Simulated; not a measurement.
# Single-point calculation, with input and output: MgO (part 1 of 2)

The run: single-point calculation of MgO (slab, 8 atoms in the cell). Method and program: DFT, r2SCAN, plane waves, PAW, Ueff = 20 eV on O p, no spin polarisation.

The structure derives from an entry of the Crystallography Open Database. Some settings of this run were made unusual or wrong on purpose. Figures and captions count atoms from 1; the log counts them from 0 in places.

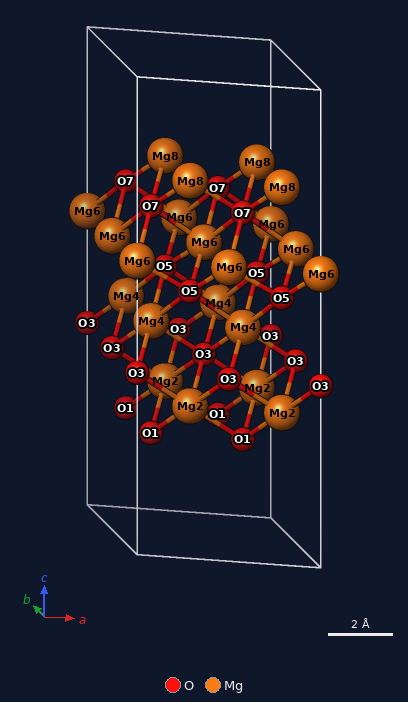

Fig. 1: The structure (ball-and-stick view of the 2 × 2 repeat of the cell, with the vacuum cut short, seen slightly off an axis; atoms are numbered from 1 in the order of the input). An atom can appear more than once, as a periodic image. Near neighbours in the periodic cell (some may lie outside the picture): O has 3 Mg at 2.10 Å; Mg has 6 O at 2.05 to 2.16 Å; O has 6 Mg at 2.05 to 2.16 Å; Mg has 3 O at 2.08 Å.

## Input file
```yaml
crystal:
  lattice:
    - [2.9728306116, 0.0, 0.0]
    - [-1.4864153058, 2.5745468308, 0.0]
    - [0.0, 0.0, 25.4955711053]
  atoms:
    - { symbol: O, position: [0.3333333333, 0.6666666667, 0.3333912374] }
    - { symbol: Mg, position: [0.6666666667, 0.3333333333, 0.380993741] }
    - { symbol: O, position: [0.0, 0.0, 0.4285962446] }
    - { symbol: Mg, position: [0.3333333333, 0.6666666667, 0.4761987482] }
    - { symbol: O, position: [0.6666666667, 0.3333333333, 0.5274744032] }
    - { symbol: Mg, position: [0.0, 0.0, 0.5715182014] }
    - { symbol: O, position: [0.3333333333, 0.6666666667, 0.6228852729] }
    - { symbol: Mg, position: [0.6666666667, 0.3333333333, 0.6686736775] }
basis:
  ecutwfc: 500
kpoints:
  mp_grid: { grid: [9, 9, 1] }
hamiltonian:
  xc: r2scan
  hubbard: { sites: [{ species: O, l: p, u_eff: 20.0 }] }
scf:
  occupations: { method: gaussian, width: 0.05 }
  max_iter: 50
output:
  forces: true
  eigenvalues: true
efield:
  axis: 3
  dipole_correction: true
  ramp_width: 0.04
```

Hardware: 2 threads of Arm Neoverse V2, 24 GiB of memory available, shared host.

Command:
```bash
dft run input.yaml --threads 2 --pin off --max-ram 5120MiB --backend cpu --events-out ev --progress --plain --runs-dir out
```

## Log
```
O: projections on atomic orbitals take those of the free atom [He] 2s2 2p4, of charge +0.00 (hamiltonian.pseudopotentials.projection_atoms); the dataset's partial waves leave at most 1.9e-8 of an orbital's norm unspanned inside its sphere
Mg: projections on atomic orbitals take those of the free atom [He] 2s2 2p6 3s2, of charge +0.00 (hamiltonian.pseudopotentials.projection_atoms); the dataset's partial waves leave at most 2.0e-8 of an orbital's norm unspanned inside its sphere
Engine: dft, aarch64-unknown-linux-gnu
Pseudopotentials: kind: paw
Pseudopotential: O, paw, valence charge 6, recommended cutoff 500 eV (meta_gga), O.paw
Pseudopotential: Mg, paw, valence charge 10, recommended cutoff 500 eV (meta_gga), Mg.paw
Functional definition: r2SCAN
  parameter k0 = 0.174
  parameter k1 = 0.065
  parameter a1 = 4.9479
  exchange = r2scan_x(k0 = k0, k1 = k1, a1 = a1)
  correlation = r2scan_c
Crystal: 8 atoms, lattice volume = 195.135 Å³
Basis set: ecut = 500 eV, 5073 PW (Γ), exchange–correlation on 96×96×768 points (64 copies of the dense FFT grid, shifted against one another)
Bands: 40, of which v1, the nominal top of the filled ones, is band 32 counted from 1 (31 counted from 0)
Symmetry: 6 space group operations
Space group: P3m1 (ITA 156), of the structure as read, at distance tolerance 5.8e-5 Å
k-points: 12 of 81 (time reversal used)
Non-local potential: O, projectors of the file, l = 0: 2, l = 1: 2, l = 2: 1
Non-local potential: Mg, projectors of the file, l = 0: 3, l = 1: 2, l = 2: 1
PAW form: soft (Blöchl's): semilocal exchange-correlation on the pseudo side does not see the compensation charge
PAW frozen core: O, regenerated for the run's functional (the file was generated under x = pbe(κ = 0.804, μ = 0.2195149727645171), c = pbe(β = 0.06672455060314922))
PAW frozen core: Mg, regenerated for the run's functional (the file was generated under x = pbe(κ = 0.804, μ = 0.2195149727645171), c = pbe(β = 0.06672455060314922))
PAW one-centre angular grid: O, 302 points (default); XC on 160 Gauss nodes
PAW one-centre angular grid: Mg, 302 points (default); XC on 224 Gauss nodes
Initial density: superposition of atomic densities (neutral atoms: chi_scale 0, normalization atom)
Initial wavefunctions: pseudopotential atomic-orbital guess
Functional: x = r2scan, c = r2scan; τ floored in thin density (d = 2e-4 eV/Å³)
```
